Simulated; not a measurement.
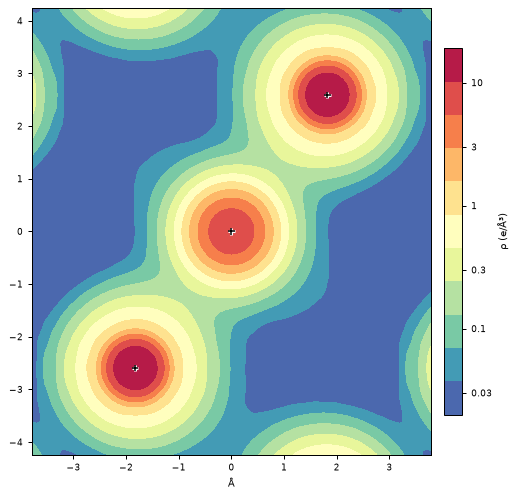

The valence pseudo-density on a plane through atoms (crosses mark nuclei in the plane).

Theory: Kohn-Sham DFT of a periodic cell, PBEsol, built-in PAW.

Candidates:
A. PbI2, a = 4.49 Å, b = 4.49 Å, c = 6.88 Å, α = 90.00°, β = 90.00°, γ = 120.00°. Space group P-3m1.
B. Be2C, a = 4.39 Å, b = 4.39 Å, c = 4.39 Å, α = 90.00°, β = 90.00°, γ = 90.00°. Space group Fm-3m; computed pressure about −10 GPa in this cell.

Which system is this?

Candidate A: PbI2 on the (110) plane of the conventional cell, which holds Pb and I. Pb–I (3.17 Å): ρ at the midpoint is about 0.22 e/Å³.

Time and hardware: of two timed runs behind this (PBEsol single point), the shorter needed 1.7 s of wall time and the longer 7.2 s, on one thread of Intel Xeon at 2.3 GHz. Shared hosts; development build.
